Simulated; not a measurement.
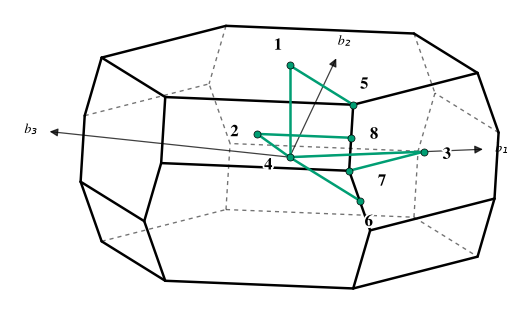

Crystal: MgCdTe₂, the geometry relaxed with DFT PBEsol, scalar-relativistic, plane waves, PAW. The first Brillouin zone of a rhombohedral lattice (hR; extended symbol hR1) is drawn with its special points numbered. The drawing is computed from the coordinates (standard cell, symmetry found to 0.002 Å).

a = 4.578 Å, b = 4.578 Å, c = 22.328 Å, α = 90.00°, β = 90.00°, γ = 120.00°.

Labels and path follow the convention of Hinuma et al. (2017), as computed by seekpath; the arrows show the directions of the reciprocal primitive vectors b₁, b₂, b₃, in which coordinates are given.

Give the label and coordinates of each numbered point.

```csv
no.,label,coordinates
1,T,"(1/2, 1/2, 1/2)"
2,F,"(1/2, 0, 1/2)"
3,L,"(1/2, 0, 0)"
4,Γ,"(0, 0, 0)"
5,H₂,"(0.812, 0.188, 1/2)"
6,S₀,"(0.344, −0.344, 0)"
7,H₀,"(1/2, −0.188, 0.188)"
8,S₂,"(0.656, 0, 0.344)"
```

A run of the PBEsol cell relaxation behind this (4 atoms in its input) took 50 s of wall time on 2 threads of Arm Neoverse V1, with a peak memory of 0.47 GiB. The host was shared with other jobs. The program was a development build.
